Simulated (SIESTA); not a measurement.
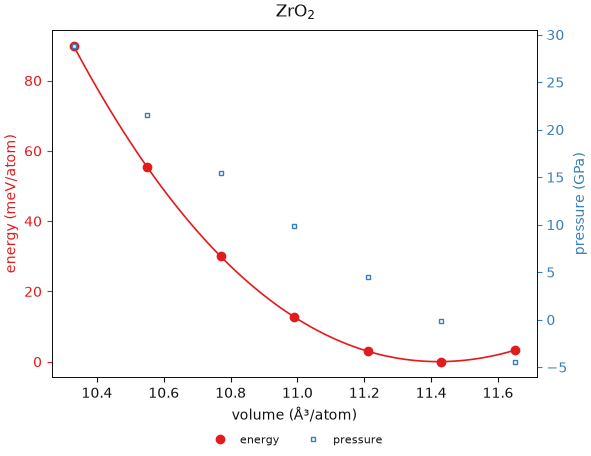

The picture above shows the energy and pressure against volume for ZrO₂, space group Fm-3m (No. 225).

The given structure:
```cif
data_structure
_symmetry_space_group_name_H-M 'P 1'
_symmetry_Int_Tables_number 1
_cell_length_a 3.5993
_cell_length_b 3.5993
_cell_length_c 3.5993
_cell_angle_alpha 60.000
_cell_angle_beta 60.000
_cell_angle_gamma 60.000
_cell_volume 32.97
loop_
_atom_site_label
_atom_site_type_symbol
_atom_site_fract_x
_atom_site_fract_y
_atom_site_fract_z
_atom_site_occupancy
Zr1 Zr 0.00000 0.00000 0.00000 1
O1 O 0.75000 0.75000 0.75000 1
O2 O 0.25000 0.25000 0.25000 1
```

How it was computed, with SIESTA 5.4.2: DFT in numerical atomic orbitals with pseudopotentials, no spin polarisation; energies at scaled volumes of the given cell, shape and fractions fixed, counted from the fit's minimum, third-order Birch-Murnaghan fit. Level: PBE.

- k mesh: 9×9×9
- occupations: Fermi–Dirac
- smearing width: 0.05 eV
- potentials: PseudoDojo 0.4 standard, converted to PSML, two zetas on semicore shells
- program settings: basis DZP, mesh cutoff 800 Ry

> How stiff is the solid, and where is its volume at rest?

A third-order Birch–Murnaghan fit gives V0 = 11.42 Å³/atom, B0 = 235 GPa and B′ = 3.9.

> Read off the course of the pressure.

It falls from 28.80 GPa at volume 10.33 Å³/atom to −4.42 GPa at 11.65 Å³/atom, and changes sign near 11.42 Å³/atom.

Note: mulliken charges mean little with such far-reaching orbitals.

The computed values:

```
volume (Å³/atom)  energy (meV/atom)  pressure (GPa)
           10.33              89.82           28.80
           10.55              55.37           21.59
           10.77              30.00           15.43
           10.99              12.71            9.82
           11.21               2.98            4.48
           11.43               0.02           -0.11
           11.65               3.20           -4.42
```

A run of the PBE equation of state behind this (3 atoms in its input) needed 7.3 min (wall time) on one thread of Arm Neoverse V1. The host was shared, so the time is rough.
